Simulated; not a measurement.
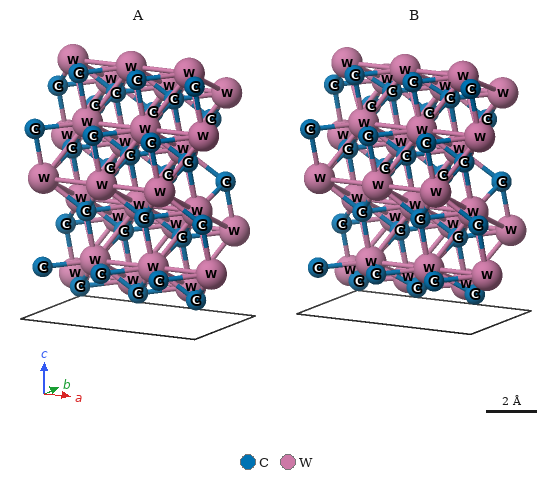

Two geometries of a slab of composition WC (cut from the P-6m2 phase), drawn at one scale. One is the start of a relaxation, the other its converged end. A ball-and-stick model of the 3 × 1 repeat of the cell, outlined in the plane, without the vacuum (origin shifted), seen slightly off an axis.

Theory: DFT PBE, scalar-relativistic, plane waves, PAW. Settings: plane-wave cutoff 420 eV; k-point mesh 12 × 6 × 1; occupations gaussian; smearing width 0.1 eV; no spin polarisation; dipole correction; atoms relaxed in a fixed cell; force threshold 0.02 eV/Å; at most 60 steps.

Which of the two is the end point?

Structure B is the relaxed one. The slab is the (2 0 1) face of WC. After 5 geometry steps the energy has fallen by 0.943 eV per cell of the calculation. The largest force component goes from 2.4 to 0.0053 eV/Å. The largest move relative to the structure's centre is that of a C atom, 0.29 Å at 42° to the normal (+c side). By element the largest moves are C 0.29 Å, W 0.18 Å. The cell doesn't change. Near-neighbour distances that change, for instance: C–W 2.207 → 2.045 Å, W–W 2.922 → 2.810 Å, C–W 2.207 → 2.098 Å, W–W 2.847 → 2.947 Å. Bond angles that change, for instance: W–C–W 135.1° → 147.0°, W–C–W 82.9° → 91.2°, W–C–W 135.1° → 141.8°.

The PBE relaxation behind this (18 atoms in its input) took 7.4 min of wall time on 4 threads of Arm Neoverse V1, with a peak memory of 2 GiB. Command: `dft run input.yaml --threads 4 --pin off --max-ram 9216MiB --backend cpu --events-out ev --progress --plain --runs-dir out`. The host was shared, so the time is rough. The program was a development build.
